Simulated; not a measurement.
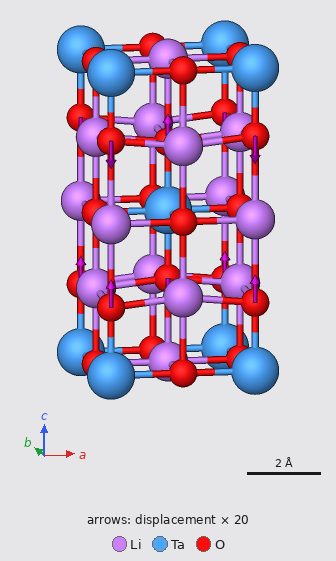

A relaxation of solid Li3TaO4 (set up in I4/mmm). The starting structure is drawn; purple arrows show the displacements (the part carried along by the change of the cell is left out), magnified 20 times.

A ball-and-stick model of the conventional cell (2 times the calculation's cell), seen slightly off an axis. Lengths and directions refer to the drawn axes.

Case: volume × 0.97, shape and atoms relaxed.

Level of theory: DFT r2SCAN, scalar-relativistic, plane waves, PAW. Settings: plane-wave cutoff 500 eV; k-point mesh 10 × 10 × 10; occupations gaussian; smearing width 0.02 eV; no spin polarisation; cell relaxed at fixed volume; force threshold 0.01 eV/Å; at most 30 steps.

> Atoms of which element are displaced furthest, and by how much?

Oxygen: up to 0.040 Å, against 0.000 Å for lithium.

> Describe the change and its energy.

Over 3 accepted moves (4 points after the start) the energy falls by 2.8 meV per atom. The largest force component goes from 0.64 to 0.0051 eV/Å. The pressure goes from 6.65 to 3.32 GPa. The SCF was repeated once at an unchanged geometry on a basis and grid sized afresh for the cell, which shifted the energy by less than 0.05 meV per atom at most. The largest moves relative to the cell, 0.040 Å, are those of O atoms. Li and Ta stay in place. The drawn cell changes at constant volume: a = b 4.047 → 4.071 Å (+0.6 %), c 8.436 → 8.334 Å (−1.2 %). Near-neighbour distances that change, for instance: Li–O 2.320 → 2.252 Å, Li–O 2.109 → 2.084 Å, Li–Ta 2.862 → 2.879 Å, O–Ta 1.898 → 1.915 Å. Among the angles between lasting bonds that change: O–Li–O 168.1° → 170.5°, Li–O–Li 168.1° → 170.5°. The space group stays I4/mmm (No. 139). Cost: 90 s on 2 threads of AMD EPYC (Zen 3), with other jobs on the host, peak memory 0.84 GiB.
